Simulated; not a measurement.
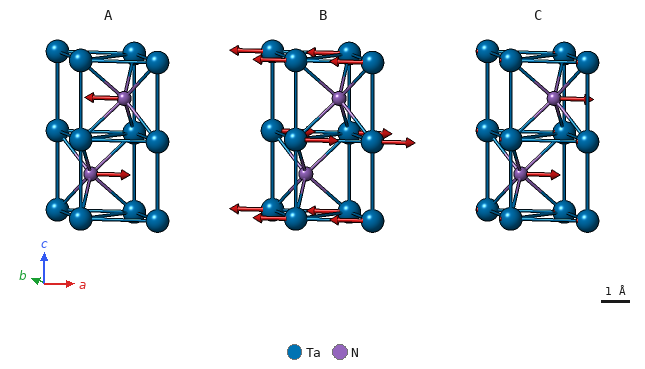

Three optical modes of solid TaN relaxed at 8 GPa at the zone centre, in no order (one member of each degenerate set). The red arrows are the displacements of the atoms (eigenvector over the root of the mass), of arbitrary overall length and sign. Style: ball-and-stick. Shown: the cell of the calculation, slightly off an axis.

Level of theory: DFT PBEsol, scalar-relativistic, plane waves, PAW. (plane-wave cutoff 420 eV; k-point mesh 18 × 18 × 8; occupations fermi dirac; smearing width 0.15 eV; target pressure 8 GPa; no spin polarisation)

The frequencies depend somewhat on the k-mesh and the smearing.

**Rank the modes by frequency, softest first.**

B (153 cm⁻¹), C (441 cm⁻¹), A (523 cm⁻¹). B, E₂u: The N atoms stay at rest; all motion is along a; atoms of one kind move against one another, with no net shift of their sublattice. C, E₁u: The N sublattice moves against the Ta sublattice, along a; the kinetic energy is shared as N 93 %, Ta 7 %. A, E₂g: The Ta atoms stay at rest; all motion is along a; atoms of one kind move against one another, with no net shift of their sublattice. The crystal is metallic in this run.

The PBEsol phonon run behind this took 5 min on one thread of Intel Xeon Platinum 8259CL (Skylake/Cascade Lake), with a peak memory of 2.1 GiB. Command: `dft run input.yaml --threads 1 --pin off --max-ram 3072MiB --backend cpu --events-out ev --progress --plain --runs-dir out`. The host was shared with other jobs. The program was a development build.
